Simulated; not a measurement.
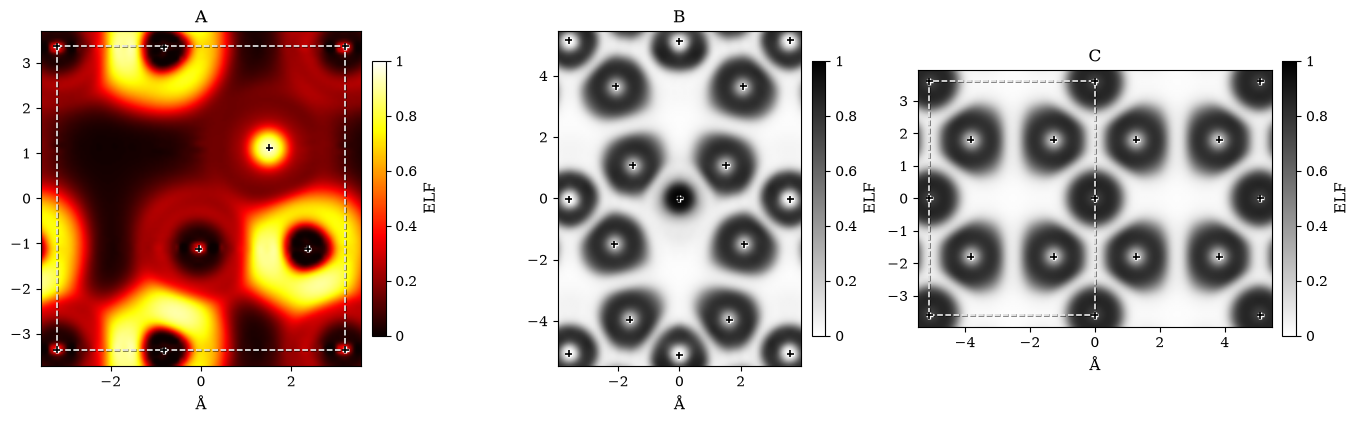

The electron localisation function of 3 systems, each on a plane through atoms (crosses mark nuclei in the plane).

Computed with DFT PBE, scalar-relativistic, plane waves, PAW.

System 1: Zr₇CoO₁₆ (cell with a defect), the (011̄) plane of the calculation cell. Spin-polarised.

System 2: HfO₂, the (011) plane of the conventional cell. Space group Fm-3m.

```
Hf O
1.0
     5.09761    0.00000    0.00000
     0.00000    5.09761    0.00000
     0.00000    0.00000    5.09761
Hf O
4 8
Direct
  0.00000 0.00000 0.00000
  0.50000 0.50000 0.00000
  0.50000 0.00000 0.50000
  0.00000 0.50000 0.50000
  0.25000 0.25000 0.25000
  0.75000 0.75000 0.25000
  0.75000 0.25000 0.75000
  0.25000 0.75000 0.75000
  0.75000 0.25000 0.25000
  0.25000 0.75000 0.25000
  0.25000 0.25000 0.75000
  0.75000 0.75000 0.75000
```

System 3: Ga₆CuP₆ (cell with a defect), the (011̄) plane of the calculation cell. Spin-polarised.

```
CELL_PARAMETERS angstrom
0.00000 0.00000 6.39383
-5.82165 -3.36113 0.00000
5.82165 -3.36113 0.00000
ATOMIC_POSITIONS crystal
Ga 0.49811 0.33253 0.33210
Ga 0.49817 0.99914 0.66524
Ga 0.49816 0.66569 0.99871
Ga 0.98967 0.33356 0.99908
Ga 0.98965 0.99941 0.33320
Ga 0.98972 0.66517 0.66484
P 0.86925 0.33078 0.33043
P 0.86929 0.99934 0.66773
P 0.86928 0.66803 0.99899
P 0.36714 0.33276 0.99869
P 0.36711 0.99912 0.33230
P 0.36722 0.66542 0.66499
Cu 0.23386 0.99903 0.99855
```

Which map belongs to which system?

Panel A is system 3, Ga₆CuP₆: the plane holds Ga, P and Cu. Ga–P (2.37 Å): the ELF peaks at about 0.90 in the valence shell of P, 0.7 Å from its nucleus, and is about 0.75 at the midpoint. Panel B is system 1, Zr₇CoO₁₆: the plane holds Co, Zr and O. Co–O (1.86 Å): the ELF peaks at about 0.80 in the valence shell of O, 0.6 Å from its nucleus, and is about 0.25 at the midpoint: no shared electron pair shows on this line. Panel C is system 2, HfO₂: the plane holds Hf and O. Hf–O (2.21 Å): the ELF peaks at about 0.85 in the valence shell of O, 0.6 Å from its nucleus, and drops to about 0.15 between the two atoms: no shared electron pair shows on this line.

Wall times: PBE cell relaxation (3 atoms), 1.2 s; PBE relaxation (2 runs, 13 to 24 atoms), 73 s to 2.8 min each. They ran on 4 threads of various AMD EPYC and Arm Neoverse processors. Launch command of the longest: `dft run input.yaml --threads 4 --pin off --max-ram 10240MiB --backend cpu --events-out ev --progress --plain --runs-dir out`. This isn't a like-for-like benchmark. The hosts were shared, so the times are rough. The program was a development build.
